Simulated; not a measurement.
# Two runs on WS$_{2}$

System: WS$_{2}$ (6 atoms in the cell).
Method of run 1: DFT PBE+D3(BJ), scalar-relativistic, plane waves, PAW, no spin polarisation.

The structure derives from a Materials Project entry. Text and figures count atoms from 1; the logs count them from 0 in places.

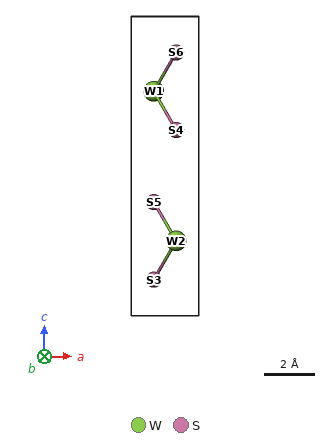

The input geometry (ball-and-stick view of the cell of the calculation, along the b axis; atoms are numbered from 1 in the order of the input).

## Input file, run 1
```yaml
crystal:
  lattice:
    - [3.1541582987, 0.0, 0.0]
    - [-1.5770791494, 2.7315812143, 0.0]
    - [0.0, 0.0, 12.1454746117]
  atoms:
    - { symbol: W, position: [0.3333333333, 0.6666666667, 0.7500219004] }
    - { symbol: W, position: [0.6666666667, 0.3333333333, 0.2499780996] }
    - { symbol: S, position: [0.3333333333, 0.6666666667, 0.1203226762] }
    - { symbol: S, position: [0.6666666667, 0.3333333333, 0.6203665186] }
    - { symbol: S, position: [0.3333333333, 0.6666666667, 0.3796334814] }
    - { symbol: S, position: [0.6666666667, 0.3333333333, 0.8796773238] }
basis:
  ecutwfc: 420
kpoints:
  mp_grid: { grid: [12, 12, 4] }
hamiltonian:
  xc: pbe
  dispersion: d3bj
scf:
  occupations: { method: gaussian, width: 0.02 }
output:
  forces: true
  stress: true
  eigenvalues: true
```

Command:
```bash
dft run input.yaml --threads 1 --pin off --max-ram 2560MiB --backend cpu --events-out ev --progress --plain --runs-dir out
```

Hardware: 1 thread of Arm Neoverse V1, 24 GiB of memory available, shared host.

## Output, shortened to warnings, some set-up lines, iterations and results (run 1)
```
Basis set: ecut = 420 eV, 2033 PW (Γ), exchange–correlation on 48×48×180 points (8 copies of the dense FFT grid, shifted against one another)
Symmetry: 12 space group operations
k-points: 69 of 576
Initial density: superposition of atomic densities (neutral atoms: chi_scale 0, normalization atom), corrected by the library's trained network
[...]
SCF iter   1: F=—  HF=-24385.309959 eV  |F-HF|=—  |Δ(HF+E_count)|=         —  Δρ=5.14e-3  dr2=1.04e-2  ethr=1.77e-3  ⟨swp⟩=6.6  Hψ=10503  notcnv=0
SCF iter   2: F=—  HF=-24385.315508 eV  |F-HF|=—  |Δ(HF+E_count)|=   5.55e-3  Δρ=2.85e-3  dr2=2.47e-3  ethr=2.00e-5  ⟨swp⟩=2.0  Hψ=3817  notcnv=0  defer=100
SCF iter   3: F=—  HF=-24385.319880 eV  |F-HF|=—  |Δ(HF+E_count)|=   4.37e-3  Δρ=7.76e-4  dr2=3.86e-4  ethr=4.74e-6  ⟨swp⟩=2.0  Hψ=3390  notcnv=0  defer=100
SCF iter   4: F=—  HF=-24385.320122 eV  |F-HF|=—  |Δ(HF+E_count)|=   2.42e-4  Δρ=9.67e-5  dr2=1.86e-5  ethr=7.43e-7  ⟨swp⟩=2.0  Hψ=3110  notcnv=0  defer=100
SCF iter   5: F=—  HF=-24385.320189 eV  |F-HF|=—  |Δ(HF+E_count)|=   6.75e-5  Δρ=3.32e-5  dr2=1.31e-6  ethr=3.58e-8  ⟨swp⟩=2.0  Hψ=3085  notcnv=0  defer=100
SCF iter   6: F=—  HF=-24385.320190 eV  |F-HF|=—  |Δ(HF+E_count)|=   7.62e-7  Δρ=9.21e-6  dr2=1.02e-7  ethr=2.52e-9  ⟨swp⟩=2.0  Hψ=3249  notcnv=0  defer=100
SCF iter   7: F=-24385.320190 eV  HF=-24385.320190 eV  |F-HF|=2.55e-9  |Δ(HF+E_count)|=   8.43e-8  Δρ=1.54e-6  dr2=3.20e-9  ethr=1.92e-10  ⟨swp⟩=8.3  Hψ=8603  notcnv=0
SCF 1 converged in 7 iterations: F = -24385.320190 eV  dr2 = 3.20e-9
SCF converged after 7 iterations
Free energy (F): -24385.320190 eV
Harris-Foulkes:  -24385.320190 eV  (|F-HF|=2.55e-9)
Internal energy: -24385.320190 eV  (E = F + TS)
E sigma→0 (E₀):  -24385.320190 eV
Fermi energy:    12.507750 eV
--- Per-component energies (eV) ---
  E_band       = -357.677259
  E_kinetic    = 1334.620907
  E_local      = -3363.101022  (includes V_loc(G=0)·N_el)
  E_nonlocal   = 114.823063
  E_hartree    = 1328.796850
  E_xc         = -925.238152
  E_vxc        = -831.350398  (∫ρ·V_xc dr)
  E_paw        = -19526.334830  (= ΣΔE_a)
  E_vpaw       = -270.265149  (= ΣTr[D̂ρ^β])
  E_aug_tail   = -0.000123  (compensation charges beyond the density's cutoff)
  E_ewald      = -3346.276675
  E_disp       = -2.610208  (pairwise vdW)
  E_smearing   = -0.000000  (= −TS)
  E_closure    = -0.000000  (closes the sum)
  Σ components = -24385.320190   (vs F -24385.320190, Δ=0.00e0)
--- Forces (eV/Å), atoms counted from 1 ---
  atom   1  W      0.00000000    -0.00000000    -0.00012291
  atom   2  W     -0.00000000     0.00000000     0.00012291
  atom   3  S      0.00000000     0.00000000    -0.00016364
  atom   4  S     -0.00000000     0.00000000    -0.00068428
  atom   5  S      0.00000000    -0.00000000     0.00068428
  atom   6  S     -0.00000000    -0.00000000     0.00016364
  max |Σ_I F_I| component: 4.63e-18 eV/Å
--- Stress (GPa, compression-positive) ---
       -0.009972      -0.000000       0.000000
       -0.000000      -0.009972      -0.000000
        0.000000      -0.000000      -0.027913
  P = ⅓ Tr σ = -0.0160 GPa (-0.160 kbar)
```

For run 2 the input was changed thus:
```diff
-  mp_grid: { grid: [12, 12, 4] }
+  mp_grid: { grid: [12, 12, 2] }
+  max_iter: 50
+magnetization:
+  spin_polarized: true
+  initial_magnetization: 7
```

What does this change do to the results?

With the same functional and potentials, run 2 lies 0.04 meV per atom higher (other lines of the input change too). With spin allowed, the absolute moment of the cell comes to 0.00 μB. The SCF takes 11 iterations against 7. The irreducible k-points go from 69 to 38. On the same kind of shared host run 2 took about 1.8 times as long. The two runs start from different initial densities, which also moves the count.

## Output, shortened to warnings, some set-up lines, iterations and results (run 2)
```
WARN: the starting moments were not kept: the SCF closed with an absolute magnetisation of 6.3e-7 μB, where they sum to 7 μB in size (6 sites). That is at most 0.1 of that sum. Measured as dr2_m measures the in/out step, that magnetisation stands 2.2e-14 eV from none, at or under the dr2_threshold of 1.0e-7 eV: it is no larger than a step whose dr2_m would equal this threshold. The system may …
Basis set: ecut = 420 eV, 2033 PW (Γ), exchange–correlation on 48×48×180 points (8 copies of the dense FFT grid, shifted against one another)
Symmetry: 12 space group operations
k-points: 38 of 288
Initial density: superposition of atomic densities (chi_scale 0.1, normalization cell)
[...]
SCF iter   1: F=—  HF=-24372.302276 eV  |F-HF|=—  |Δ(HF+E_count)|=         —  Δρ=2.71e-2 (↑2.39e-2 ↓2.71e-2)  dr2=2.09e0  dr2_m=4.06e-1  M=7.000 μB ∫|m|=7.002 μB  β_m=0.30  …
SCF iter   2: F=—  HF=-24384.617097 eV  |F-HF|=—  |Δ(HF+E_count)|=         —  Δρ=4.70e-2 (↑4.70e-2 ↓4.65e-2)  dr2=1.71e0  dr2_m=1.80e0  M=0.000 μB ∫|m|=0.167 μB  β_m=0.30  …
SCF iter   3: F=—  HF=-24384.862261 eV  |F-HF|=—  |Δ(HF+E_count)|=   2.45e-1  Δρ=3.31e-2 (↑3.31e-2 ↓3.30e-2)  dr2=8.60e-1  dr2_m=8.84e-1  M=0.000 μB ∫|m|=0.121 μB  β_m=0.65  …
SCF iter   4: F=—  HF=-24385.315419 eV  |F-HF|=—  |Δ(HF+E_count)|=   4.53e-1  Δρ=2.63e-3 (↑2.63e-3 ↓2.29e-3)  dr2=2.44e-2  dr2_m=2.68e-4  M=0.000 μB ∫|m|=0.014 μB  β_m=0.82  …
SCF iter   5: F=—  HF=-24385.318264 eV  |F-HF|=—  |Δ(HF+E_count)|=   2.84e-3  Δρ=4.79e-4 (↑4.33e-4 ↓4.79e-4)  dr2=2.01e-3  dr2_m=5.58e-6  M=0.000 μB ∫|m|=0.003 μB  β_m=0.90  …
SCF iter   6: F=—  HF=-24385.319664 eV  |F-HF|=—  |Δ(HF+E_count)|=   1.40e-3  Δρ=2.02e-4 (↑1.97e-4 ↓2.02e-4)  dr2=4.78e-4  dr2_m=3.52e-7  M=0.000 μB ∫|m|=0.001 μB  β_m=0.95  …
SCF iter   7: F=—  HF=-24385.319896 eV  |F-HF|=—  |Δ(HF+E_count)|=   2.32e-4  Δρ=8.79e-5 (↑8.04e-5 ↓8.79e-5)  dr2=5.16e-5  dr2_m=2.53e-8  M=0.000 μB ∫|m|=0.000 μB  β_m=0.91  …
SCF iter   8: F=—  HF=-24385.319950 eV  |F-HF|=—  |Δ(HF+E_count)|=   5.41e-5  Δρ=3.45e-5 (↑3.04e-5 ↓3.45e-5)  dr2=9.25e-6  dr2_m=9.81e-9  M=0.000 μB ∫|m|=0.000 μB  β_m=0.96  …
SCF iter   9: F=—  HF=-24385.319956 eV  |F-HF|=—  |Δ(HF+E_count)|=   6.32e-6  Δρ=7.38e-6 (↑7.38e-6 ↓6.84e-6)  dr2=3.31e-7  dr2_m=5.21e-10  M=0.000 μB ∫|m|=0.000 μB  β_m=0.98  …
SCF iter  10: F=—  HF=-24385.319957 eV  |F-HF|=—  |Δ(HF+E_count)|=   4.95e-7  Δρ=1.46e-6 (↑1.42e-6 ↓1.46e-6)  dr2=1.68e-8  dr2_m=4.75e-12  M=0.000 μB ∫|m|=0.000 μB  β_m=0.99  …
SCF iter  11: F=-24385.319957 eV  HF=-24385.319957 eV  |F-HF|=2.47e-10  |Δ(HF+E_count)|=   1.69e-8  Δρ=3.23e-7 (↑3.23e-7 ↓3.04e-7)  dr2=5.51e-10  dr2_m=6.12e-13  M=0.000 μB …
SCF 1 converged in 11 iterations: F = -24385.319957 eV  dr2 = 5.51e-10
WARN: the starting moments were not kept: the SCF closed with an absolute magnetisation of 6.3e-7 μB, where they sum to 7 μB in size (6 sites). That is at most 0.1 of that sum. Measured as dr2_m measures the in/out step, that magnetisation stands 2.2e-14 eV from none, at or under the dr2_threshold …
SCF converged after 11 iterations
Magnetization: 0.0000 μB (26.0000 up, 26.0000 down)
Absolute magnetization: 0.0000 μB (∫|ρ↑−ρ↓|, with the PAW one-centre terms)
Spin contamination: 0.0000 ħ² per cell (⟨S²⟩ above its minimum at these occupations)
Per-site moments (μB) at R_I (Å): [(-1.0991795971154746e-7, 0.9930889852168103), (-1.0991795968226263e-7, 0.99308898521681), (6.236174773043806e-8, 0.9930891215409103), (6.078982177230631e-8, 0.9930889852168103), (6.078982181700349e-8, 0.99308898521681), (6.236174782132548e-8, 0.9930891215409098)]
Free energy (F): -24385.319957 eV
Harris-Foulkes:  -24385.319957 eV  (|F-HF|=2.47e-10)
Internal energy: -24385.319957 eV  (E = F + TS)
E sigma→0 (E₀):  -24385.319957 eV
Fermi energy:    12.507762 eV
--- Per-component energies (eV) ---
  E_band       = -357.676715
  E_kinetic    = 1334.623714
  E_local      = -3363.105446  (includes V_loc(G=0)·N_el)
  E_nonlocal   = 114.822911
  E_hartree    = 1328.799701
  E_xc         = -925.238887
[...]
```

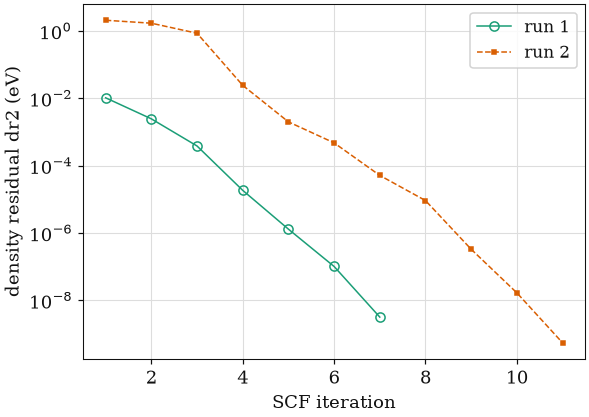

Convergence of the two runs: density residual dr2 against the SCF iteration. Run 1 takes 7 iterations in all, and run 2 takes 11.

## The two runs side by side

| quantity | run 1 | run 2 |
| --- | --- | --- |
| outcome | converged | converged |
| free energy per atom (eV) | −4064.2200 | −4064.2200 |
| gap on the mesh (eV) | 0.89 | 0.89 |
| pressure (GPa) | −0.02 | −0.01 |
| largest force (eV/Å) | 0.001 | 0.000 |
| SCF iterations | 7 | 11 |
| irreducible k-points | 69 | 38 |
| plane waves at Γ | 2033 | 2033 |
| net moment of the cell (μB) | – | 0.00 |
| absolute moment of the cell (μB) | – | 0.00 |
| wall time (shared host) | 13 s | 23 s |

For run 1: Spin–orbit coupling is left out, which matters for W. For run 2: The input was spoiled on purpose: a spin that needn't suit the system (`magnetization`). It hardly changed the energy here: the run converged to that of the sound run within 1 meV per atom. Warnings: starting moments were lost or changed.
